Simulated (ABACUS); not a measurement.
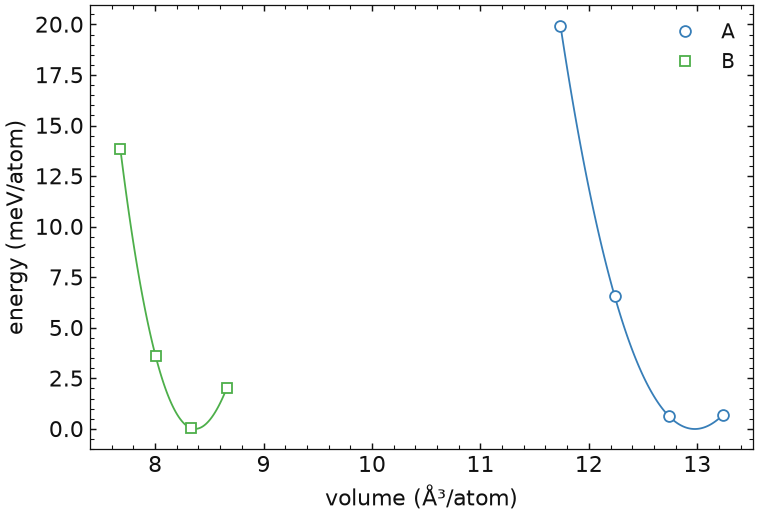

The figure compares two calculations of the energy against volume, each curve from its own zero. The first is for NaF, space group Fm-3m (No. 225).

The cell holds 2 atoms.

How it was computed, with ABACUS 3.10.1: DFT in plane waves or numerical atomic orbitals with pseudopotentials, no spin polarisation; energies at scaled volumes of the given cell, shape and fractions fixed, counted from the fit's minimum, third-order Birch-Murnaghan fit. Level: PBE.

k mesh 8×8×8; occupations Fermi–Dirac; smearing width 0.05 eV; potentials PseudoDojo NC SR 0.5 PBE stringent; wave cutoff 1211 eV; density cutoff 4844 eV; program settings basis pw.

In the second, Na is replaced by Li on all its sites, which gives LiF in the same structure. The second calculation uses wave cutoff 1319.752 eV.

Which of A and B is the second calculation, and what did the change do?

Answer. B. The equilibrium volume falls from 12.98 to 8.37 Å³/atom (−36 %) and the bulk modulus rises from 44.9 to 67.4 GPa (+50 %).

V0 and the bulk modulus come from third-order Birch–Murnaghan fits.

Run times: 9 of the runs behind this (PBE equation of state; inputs of 2 atoms) needed 2.8 to 12 s of wall time each (median 7.7 s), on 4 MPI ranks of Intel Xeon 6975P-C (Granite Rapids) or Intel Xeon Platinum 8259CL (Skylake/Cascade Lake). Launch command of the longest: `OMP_NUM_THREADS=1 mpirun -np 4 abacus > log`. The hosts were shared, so the times are rough.
